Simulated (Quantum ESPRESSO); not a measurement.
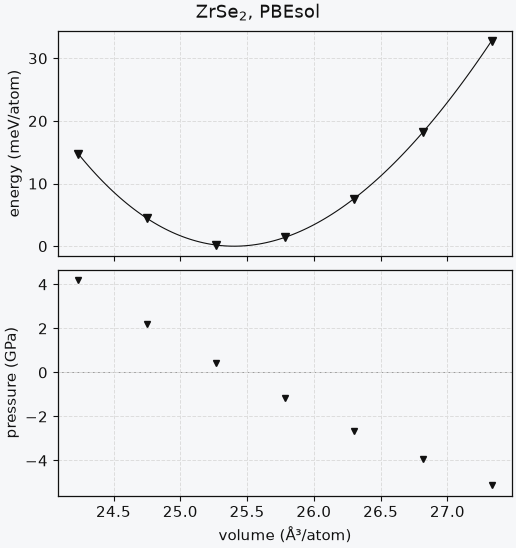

How it was computed, with Quantum ESPRESSO 7.5: plane-wave DFT, no spin polarisation; energies at scaled volumes of the given cell, shape and fractions fixed, counted from the fit's minimum, third-order Birch-Murnaghan fit. Level: PBEsol.

k mesh 8×8×5; occupations Fermi–Dirac; smearing width 0.05 eV; potentials PseudoDojo 0.4.1 SR PBEsol standard; wave cutoff 1170 eV; density cutoff 4680 eV.

Cell as given: a = 3.798 Å, b = 3.798 Å, c = 6.192 Å, α = 90.00°, β = 90.00°, γ = 120.00°; 3 atoms.

Energy and pressure against volume for ZrSe₂, space group P-3m1 (No. 164).

A third-order Birch–Murnaghan fit gives V0 = 25.40 Å³/atom, B0 = 81.4 GPa and B′ = 4.1. The energy is 14.73 meV/atom at volume 24.24 Å³/atom and 32.79 meV/atom at 27.33 Å³/atom; the lowest computed point is at volume 25.27 Å³/atom (0.18 meV/atom), in a single well. The pressure falls from 4.20 GPa at volume 24.24 Å³/atom to −5.13 GPa at 27.33 Å³/atom, and changes sign near 25.41 Å³/atom.

Limits of the calculation: the atomic fractions, and in a volume scan the shape, are frozen while scaling, which makes layered, chain and framework solids too stiff.

The PBEsol equation of state behind this (3 atoms in its input) took 14 min of wall time on one thread of Arm Neoverse V2. Command: `OMP_NUM_THREADS=1 pw.x -in pw.in > pw.out`. The host was shared, so the time is rough.
